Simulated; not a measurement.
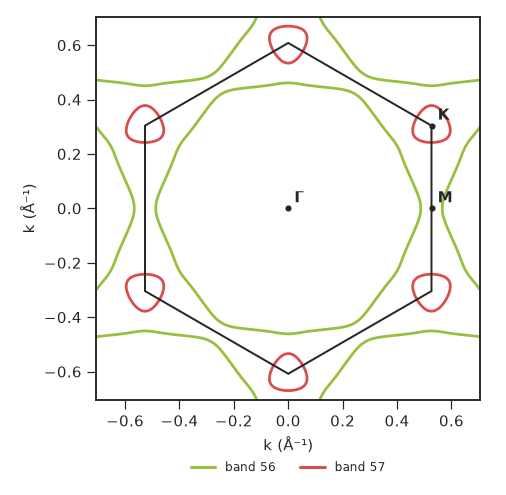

Constant-energy contours of one free-standing AlSiTe3 layer cut from the bulk crystal (space group of the slab cell P-31m), 0.20 eV above the conduction-band minimum (one colour a band).

The calculation used an electronic-structure code, DFT PBE, scalar-relativistic, plane waves, PAW; levels and slopes on a dense k mesh at the converged density. No spin polarisation. k mesh for the levels: 36×36×1. Cell and positions as given, without relaxation. The cell comes from a database of computed structures, not from a measurement.

Masses come from a second pass at points close to the extrema; at the energies drawn a band may no longer be parabolic.

### Describe the band extrema that these surfaces surround.

Band 56 forms the conduction edge; band 57 begins 0.04 eV higher (at K). The surfaces also take in K and M, where this band lies 0.04 and 0.18 eV above its edge, so they needn't be separate pockets. Within this energy: six equivalent minima on the M–K line, principal masses 0.26 and 0.34 mₑ. Further from the edge, not drawn: one minimum at Γ, 0.26 eV above the edge, mass 0.12 mₑ in all directions.

### And the gap?

The gap is indirect, 1.36 eV at this level of theory, which underestimates gaps and can reorder valleys that lie close. It is nearly direct: the smallest vertical gap, on the K–Γ line, is only 1.41 eV, so the kind of gap isn't settled at this level. Another valley lies within 0.05 eV of an edge, so the kind of gap can change with the cell or the functional.

Spin-orbit coupling, left out here, can change the gap, its kind, the place of the band edges and the masses, since the compound holds Te.

Cost: 2.7 min on 4 threads of Arm Neoverse N1 (shared host), peak memory 3 GiB.
